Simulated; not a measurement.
## What a change does: single-point calculation on CuO

System: CuO (Cc, 4 atoms in the cell).
Method of run A: DFT PBEsol+U, scalar-relativistic, plane waves, PAW, Ueff = 4 eV on Cu d, spin-polarised.

The structure derives from an entry of the Crystallography Open Database. Text and figures count atoms from 1; the logs count them from 0 in places.

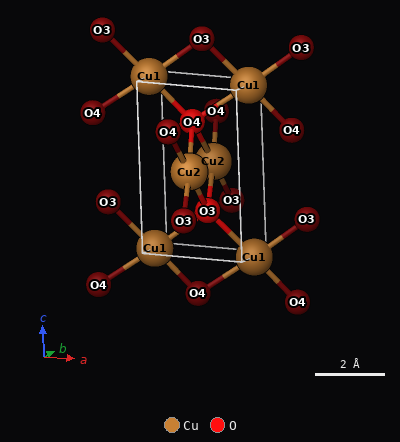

The input geometry (ball-and-stick view of the cell of the calculation, seen slightly off an axis; neighbours outside the cell are drawn fainter; atoms are numbered from 1 in the order of the input). An atom can appear more than once, as a periodic image. Near neighbours in the periodic cell (some may lie outside the picture): Cu has 4 O at 1.91 to 2.02 Å; O has 4 Cu at 1.91 to 2.02 Å.

Input file, run A:
```yaml
crystal:
  lattice:
    - [2.34465, -1.7134, 0.0]
    - [2.34465, 1.7134, 0.0]
    - [-0.86055, 0.0, 5.05944]
  atoms:
    - { symbol: Cu, position: [0.0032, 0.4968, 0.0], spin: 2.5 }
    - { symbol: Cu, position: [0.4968, 0.0032, 0.5], spin: 2.5 }
    - { symbol: O, position: [0.5714, 0.4056, 0.2537] }
    - { symbol: O, position: [0.4056, 0.5714, 0.7537] }
basis:
  ecutwfc: 420
kpoints:
  mp_grid: { grid: [16, 16, 8] }
hamiltonian:
  xc: pbesol
  hubbard: { sites: [{ species: Cu, l: d, u_eff: 4.0 }] }
scf:
  occupations: { method: gaussian, width: 0.05 }
output:
  forces: true
  stress: true
  eigenvalues: true
  populations: true
magnetization:
  spin_polarized: true
```

Launched with:
```bash
dft run input.yaml --threads 1 --pin off --max-ram 2560MiB --backend cpu --events-out ev --progress --plain --runs-dir out
```

Hardware: 1 thread of Arm Neoverse V1, 24 GiB of memory available, shared host.

Output, shortened to warnings, some set-up lines, iterations and results (run A):
```
Basis set: ecut = 420 eV, 789 PW (Γ), exchange–correlation on 40×40×72 points (8 copies of the dense FFT grid, shifted against one another)
Symmetry: 2 space group operations
k-points: 554 of 2048 (time reversal used)
Initial density: superposition of atomic densities (chi_scale 0.1, normalization cell, long waves kept (reshape's long-wave potential 0.00 eV rms))
[...]
SCF iter   1: F=—  HF=-14291.451499 eV  |F-HF|=—  |Δ(HF+E_count)|=         —  Δρ=2.09e-1 (↑2.09e-1 ↓2.05e-1)  dr2=4.28e-1  dr2_m=1.56e1  M=1.525 μB ∫|m|=1.628 μB  β_m=0.30  …
SCF iter   2: F=—  HF=-14292.952413 eV  |F-HF|=—  |Δ(HF+E_count)|=    1.50e0  Δρ=1.52e-1 (↑1.52e-1 ↓1.38e-1)  dr2=1.97e-1  dr2_m=7.64e0  M=1.583 μB ∫|m|=1.678 μB  β_m=0.30  …
SCF iter   3: F=—  HF=-14293.783243 eV  |F-HF|=—  |Δ(HF+E_count)|=   8.31e-1  Δρ=1.08e-1 (↑1.08e-1 ↓9.62e-2)  dr2=1.06e-1  dr2_m=3.83e0  M=1.612 μB ∫|m|=1.698 μB  β_m=0.30  …
SCF iter   4: F=—  HF=-14294.220635 eV  |F-HF|=—  |Δ(HF+E_count)|=   4.37e-1  Δρ=7.42e-2 (↑7.42e-2 ↓7.00e-2)  dr2=1.20e-2  dr2_m=1.93e0  M=1.627 μB ∫|m|=1.706 μB  β_m=0.30  …
SCF iter   5: F=—  HF=-14294.413541 eV  |F-HF|=—  |Δ(HF+E_count)|=   1.93e-1  Δρ=5.30e-2 (↑5.30e-2 ↓5.07e-2)  dr2=5.08e-3  dr2_m=1.00e0  M=1.632 μB ∫|m|=1.705 μB  β_m=0.30  …
[... 9 lines ...]
SCF iter  15: F=—  HF=-14294.636429 eV  |F-HF|=—  |Δ(HF+E_count)|=   1.79e-4  Δρ=1.33e-4 (↑1.33e-4 ↓9.43e-5)  dr2=3.22e-6  dr2_m=3.72e-6  M=1.793 μB ∫|m|=1.856 μB  β_m=0.87  …
SCF iter  16: F=—  HF=-14294.636431 eV  |F-HF|=—  |Δ(HF+E_count)|=   2.18e-6  Δρ=3.29e-5 (↑2.60e-5 ↓3.29e-5)  dr2=4.22e-7  dr2_m=1.58e-7  M=1.788 μB ∫|m|=1.850 μB  β_m=0.94  …
SCF iter  17: F=—  HF=-14294.636431 eV  |F-HF|=—  |Δ(HF+E_count)|=   1.80e-7  Δρ=2.90e-5 (↑8.28e-6 ↓2.90e-5)  dr2=2.98e-7  dr2_m=6.41e-8  M=1.789 μB ∫|m|=1.851 μB  β_m=0.97  …
SCF iter  18: F=-14294.636431 eV  HF=-14294.636431 eV  |F-HF|=8.73e-10  |Δ(HF+E_count)|=   2.73e-8  Δρ=2.62e-6 (↑1.39e-6 ↓2.62e-6)  dr2=4.07e-9  dr2_m=3.59e-10  M=1.789 μB …
SCF 1 converged in 18 iterations: F = -14294.636431 eV  dr2 = 4.07e-9
SCF converged after 18 iterations
Magnetization: 1.7887 μB (25.8943 up, 24.1057 down)
Absolute magnetization: 1.8320 μB (∫|ρ↑−ρ↓|, with the PAW one-centre terms)
Spin contamination: 0.0082 ħ² per cell (⟨S²⟩ above its minimum at these occupations)
Per-site moments (μB) at R_I (Å): [(0.5583351994719922, 0.7868002320176343), (0.5583351994719921, 0.7868002320176344), (0.30323843478287626, 0.7868002320176344), (0.3032384347828762, 0.7868002320176343)]
Free energy (F): -14294.636431 eV
Harris-Foulkes:  -14294.636431 eV  (|F-HF|=8.73e-10)
Internal energy: -14294.634617 eV  (E = F + TS)
E sigma→0 (E₀):  -14294.635524 eV
Entropy (-TS):   -0.001814 eV (-0.454 meV/atom)
Fermi energy:    11.556367 eV
--- Per-component energies (eV) ---
  E_band       = -896.779259
  E_kinetic    = 941.775836
  E_local      = -9669.818401  (includes V_loc(G=0)·N_el)
  E_nonlocal   = 883.141401
  E_hartree    = 4180.786785
  E_xc         = -320.301849
  E_vxc        = -413.260328  (∫ρ·V_xc dr)
  E_hubbard    = 1.348226  (on-site DFT+U / exact-exchange correction)
  E_vhub       = -34.889922  (the Hubbard potential's part of the band-sum identity)
  E_paw        = -3555.219283  (= ΣΔE_a)
  E_vpaw       = -965.310039  (= ΣTr[D̂ρ^β])
  E_aug_tail   = 0.005468  (compensation charges beyond the density's cutoff)
  E_ewald      = -6756.835779
  E_core_change = 0.482980  (= ΣΔE_core)
  E_smearing   = -0.001814  (= −TS)
  E_closure    = 0.000000  (closes the sum)
  Σ components = -14294.636431   (vs F -14294.636431, Δ=0.00e0)
--- Forces (eV/Å), atoms counted from 1 ---
  atom   1  Cu    -0.69728083     0.30231562     0.29177348
  atom   2  Cu    -0.69728083    -0.30231562     0.29177348
  atom   3  O      0.69727998     0.22771965    -0.29177425
  atom   4  O      0.69727998    -0.22771965    -0.29177425
  max |Σ_I F_I| component: 1.70e-6 eV/Å
--- Stress (GPa, compression-positive) ---
       -0.878111       0.000000       0.035994
        0.000000       1.285736       0.000000
        0.036039       0.000000      -0.223752
  P = ⅓ Tr σ = 0.0613 GPa (0.613 kbar)
Occupation matrices written to [file]
--- Löwdin populations: 4 sites ---
  site symbol       q [e]    m [muB]
     0     Cu     17.9741     0.4968
     1     Cu     17.9741     0.4968
     2      O      6.9098     0.3923
     3      O      6.9098     0.3923
  spilling = 0.004644 (of n_electrons = 50.000000)
```

Run B used a changed input.

The two runs side by side:

| quantity | run A | run B |
| --- | --- | --- |
| outcome | converged | converged |
| free energy per atom (eV) | −3573.6591 | −3573.8623 |
| energy per atom, smearing taken to zero (eV) | −3573.6589 | −3573.8619 |
| gap on the mesh (eV) | 0.00 | 0.00 |
| net moment of the cell (μB) | 1.79 | 0.00 |
| absolute moment of the cell (μB) | 1.83 | 0.00 |
| pressure (GPa) | 0.06 | −1.87 |
| largest force (eV/Å) | 0.814 | 0.756 |
| SCF iterations | 18 | – |
| irreducible k-points | 554 | 554 |
| plane waves at Γ | 789 | 789 |
| wall time (shared host) | 5.3 min | 10 min |

Which change of the input explains these differences?

The change (lines with − go, lines with + come):
```diff
-  hubbard: { sites: [{ species: Cu, l: d, u_eff: 4.0 }] }
+  hubbard: { sites: [{ species: Cu, l: d, u_eff: 2.0 }] }
```

The total energies belong to different models, so their difference says nothing on which is more stable or more accurate. The net moment of the cell goes from 1.79 to 0.00 μB. The pressure goes from 0.06 to −1.87 GPa. The largest force goes from 0.814 to 0.756 eV/Å. On the same kind of shared host run B took about 1.9 times as long.

Output, shortened to warnings, some set-up lines, iterations and results (run B):
```
WARN: the starting moments were not kept: the SCF closed with an absolute magnetisation of 2.5e-6 μB, where they sum to 5 μB in size (2 sites). That is at most 0.1 of that sum. Measured as dr2_m measures the in/out step, that magnetisation stands 4.8e-12 eV from none, at or under the dr2_threshold of 1.0e-7 eV: it is no larger than a step whose dr2_m would equal this threshold. The system may …
Basis set: ecut = 420 eV, 789 PW (Γ), exchange–correlation on 40×40×72 points (8 copies of the dense FFT grid, shifted against one another)
Symmetry: 2 space group operations
k-points: 554 of 2048 (time reversal used)
Initial density: superposition of atomic densities (chi_scale 0.1, normalization cell, long waves kept (reshape's long-wave potential 0.00 eV rms))
[...]
SCF iter   1: F=—  HF=-14292.710263 eV  |F-HF|=—  |Δ(HF+E_count)|=         —  Δρ=2.09e-1 (↑2.09e-1 ↓1.92e-1)  dr2=4.06e-1  dr2_m=1.47e1  M=1.596 μB ∫|m|=1.704 μB  β_m=0.30  …
SCF iter   2: F=—  HF=-14293.982715 eV  |F-HF|=—  |Δ(HF+E_count)|=    1.27e0  Δρ=1.52e-1 (↑1.52e-1 ↓1.38e-1)  dr2=2.07e-1  dr2_m=7.71e0  M=1.549 μB ∫|m|=1.649 μB  β_m=0.30  …
SCF iter   3: F=—  HF=-14294.731641 eV  |F-HF|=—  |Δ(HF+E_count)|=   7.49e-1  Δρ=1.08e-1 (↑1.08e-1 ↓9.29e-2)  dr2=1.07e-1  dr2_m=3.73e0  M=1.596 μB ∫|m|=1.690 μB  β_m=0.30  …
SCF iter   4: F=—  HF=-14295.030712 eV  |F-HF|=—  |Δ(HF+E_count)|=   2.99e-1  Δρ=8.02e-2 (↑8.02e-2 ↓7.20e-2)  dr2=3.89e-2  dr2_m=2.15e0  M=1.511 μB ∫|m|=1.598 μB  β_m=0.30  …
SCF iter   5: F=—  HF=-14295.186996 eV  |F-HF|=—  |Δ(HF+E_count)|=   1.56e-1  Δρ=5.86e-2 (↑5.86e-2 ↓5.62e-2)  dr2=4.14e-3  dr2_m=1.23e0  M=1.445 μB ∫|m|=1.527 μB  β_m=0.30  …
[... 18 lines ...]
SCF iter  24: F=-14295.449191 eV  HF=-14295.449191 eV  |F-HF|=1.09e-11  |Δ(HF+E_count)|=   1.82e-9  Δρ=5.59e-7 (↑5.51e-7 ↓5.59e-7)  dr2=2.29e-10  dr2_m=2.14e-12  M=0.000 μB …
SCF 1 converged in 24 iterations: F = -14295.449191 eV  dr2 = 2.29e-10
SCF iter   1: F=—  HF=-14295.449191 eV  |F-HF|=—  |Δ(HF+E_count)|=         —  Δρ=5.60e-7 (↑5.53e-7 ↓5.60e-7)  dr2=2.29e-10  dr2_m=2.22e-12  M=0.000 μB ∫|m|=0.000 μB  …
SCF iter   2: F=-14295.449191 eV  HF=-14295.449191 eV  |F-HF|=8.69e-10  |Δ(HF+E_count)|=  2.36e-10  Δρ=7.94e-7 (↑7.94e-7 ↓7.75e-7)  dr2=6.66e-10  dr2_m=2.23e-13  M=0.000 μB …
SCF 2 converged in 2 iterations: F = -14295.449191 eV  dr2 = 6.66e-10
WARN: the starting moments were not kept: the SCF closed with an absolute magnetisation of 2.5e-6 μB, where they sum to 5 μB in size (2 sites). That is at most 0.1 of that sum. Measured as dr2_m measures the in/out step, that magnetisation stands 4.8e-12 eV from none, at or under the dr2_threshold …
SCF converged after 24 iterations
Magnetization: 0.0000 μB (25.0000 up, 25.0000 down)
Absolute magnetization: 0.0000 μB (∫|ρ↑−ρ↓|, with the PAW one-centre terms)
Spin contamination: 0.0000 ħ² per cell (⟨S²⟩ above its minimum at these occupations)
Per-site moments (μB) at R_I (Å): [(7.736334897320882e-7, 0.7868002320176343), (7.736334898494668e-7, 0.7868002320176344), (2.1432410798809956e-7, 0.7868002320176344), (2.1432410796358164e-7, 0.7868002320176343)]
Free energy (F): -14295.449191 eV
Harris-Foulkes:  -14295.449191 eV  (|F-HF|=1.09e-11)
Internal energy: -14295.446372 eV  (E = F + TS)
E sigma→0 (E₀):  -14295.447781 eV
Entropy (-TS):   -0.002819 eV (-0.705 meV/atom)
Fermi energy:    11.793757 eV
--- Per-component energies (eV) ---
  E_band       = -872.792890
  E_kinetic    = 942.013703
  E_local      = -9681.235865  (includes V_loc(G=0)·N_el)
  E_nonlocal   = 887.029490
  E_hartree    = 4191.060614
  E_xc         = -320.232883
  E_vxc        = -413.165537  (∫ρ·V_xc dr)
[...]
```

For both runs: The electronic state found may not be the lowest one. For run B: Warnings: the search outside the symmetry group is no proof of a minimum; starting moments were lost or changed.
